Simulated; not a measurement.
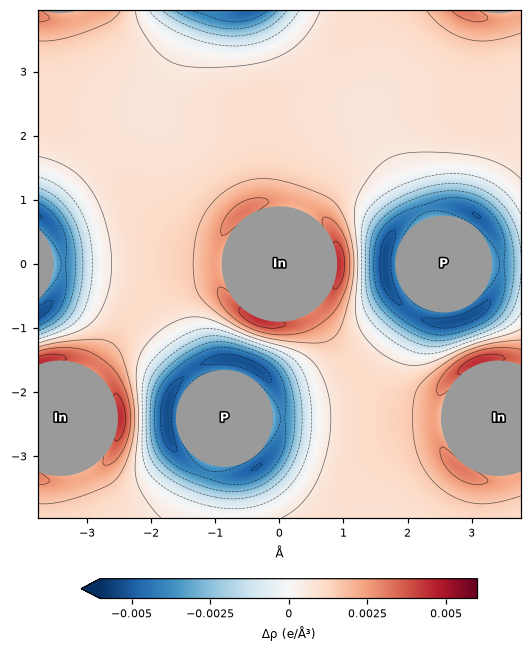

InP: difference of two self-consistent densities at the same geometry, ρ(PBEsol) − ρ(PBE), on the (110) plane of the conventional cell. Grey discs cover the cores, where the PAW densities can't be compared. Cores are masked to 0.9 Å (In) and 0.8 Å (P).

Space group P6_3mc. This isn't the usual form at ambient conditions. The cell comes from a database of computed structures, not from a measurement.

Both runs: unnamed code, scalar-relativistic, plane waves and PAW, same cutoff, k-points and PAW files (made with PBE).

> What differs between the two levels of theory?

Against PBE, and outside the masked cores, the largest gain lies at the edge of the masked core of In, and the largest loss, 0.005 e/Å³, lies 0.9 Å from a phosphorus nucleus. Bader charges are In +0.89 and P −0.89 e with PBE and In +0.84 and P −0.84 e with PBEsol. At this volume the pressure is 2 GPa with PBE and −1 GPa with PBEsol. The gap on the mesh is 0.66 eV with PBE and 0.56 eV with PBEsol.

Of two timed runs behind this (inputs of 4 atoms), the shorter took 67 s of wall time and the longer 77 s, on one thread of AMD EPYC 7R43 (Zen 3). The hosts were shared with other jobs. The program was a development build.
